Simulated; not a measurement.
Consider Sn₉S₁₈N₂O (slab).

```
CELL_PARAMETERS angstrom
11.00922 0.00000 0.00000
-5.50461 9.53427 0.00000
0.00000 0.00000 21.13919
ATOMIC_POSITIONS crystal
S 0.11111 0.22222 0.37844
S 0.11111 0.55556 0.37844
S 0.11111 0.88889 0.37844
S 0.44444 0.22222 0.37844
S 0.44444 0.55556 0.37844
S 0.44444 0.88889 0.37844
S 0.77778 0.22222 0.37844
S 0.77778 0.55556 0.37844
S 0.77778 0.88889 0.37844
Sn 0.99990 0.99990 0.44860
Sn 0.00021 0.33327 0.44856
Sn 0.99988 0.66677 0.44844
Sn 0.33341 0.00021 0.44845
Sn 0.33327 0.33340 0.44862
Sn 0.33340 0.66645 0.44856
Sn 0.66670 0.99997 0.44855
Sn 0.66648 0.33326 0.44845
Sn 0.66676 0.66677 0.44860
S 0.22224 0.11095 0.51864
S 0.22236 0.44429 0.51866
S 0.22235 0.77784 0.51847
S 0.55553 0.11113 0.51862
S 0.55570 0.44443 0.51864
S 0.55549 0.77779 0.51868
S 0.88887 0.11118 0.51868
S 0.88884 0.44432 0.51849
S 0.88885 0.77781 0.51862
N 0.99161 0.67332 0.66336
N 0.05287 0.61550 0.66064
O 0.11682 0.55498 0.65726
```

Theory: DFT PBE+D3(BJ), scalar-relativistic, plane waves, PAW.

### What will maps of the valence pseudo-density and electron localisation function show?

N–N (1.14 Å): ρ is about 3.9 e/Å³ halfway; the ELF peaks at about 0.80 between the atoms (inside overlapping PAW spheres, so only a guide) (a multiple bond).
N–O (1.19 Å): ρ is about 3.6 e/Å³ halfway; the ELF peaks at about 0.80 between the atoms (inside overlapping PAW spheres, so only a guide): a covalent bond.
Sn–S (2.58 Å): ρ is about 0.44 e/Å³ halfway; the ELF peaks at about 0.85 in the valence shell of S, 0.8 Å from its nucleus, and is about 0.55 at the midpoint.

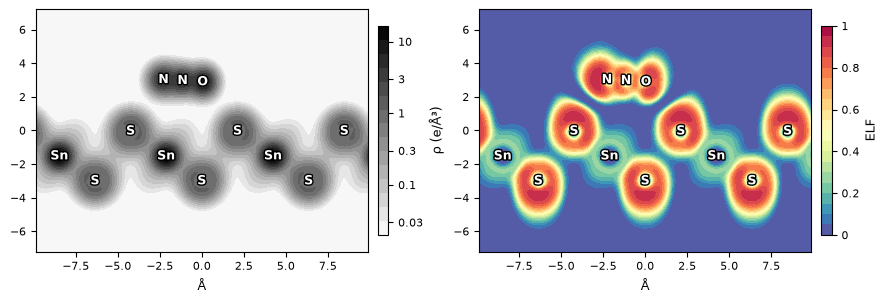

Computed valence pseudo-density and electron localisation function on the (110) plane of the calculation cell, a cut from vacuum to vacuum, in this order. 

In a PAW calculation such maps are meaningful between the atoms, not at the nuclei.

The PBE+D3(BJ) relaxation behind this (30 atoms in its input) took 9.7 min of wall time on 4 threads of Arm Neoverse V2, with a peak memory of 6.4 GiB. The command was `dft run input.yaml --threads 4 --pin off --max-ram 10240MiB --backend cpu --events-out ev --progress --plain --runs-dir out`. The host was shared with other jobs. The program was a development build.
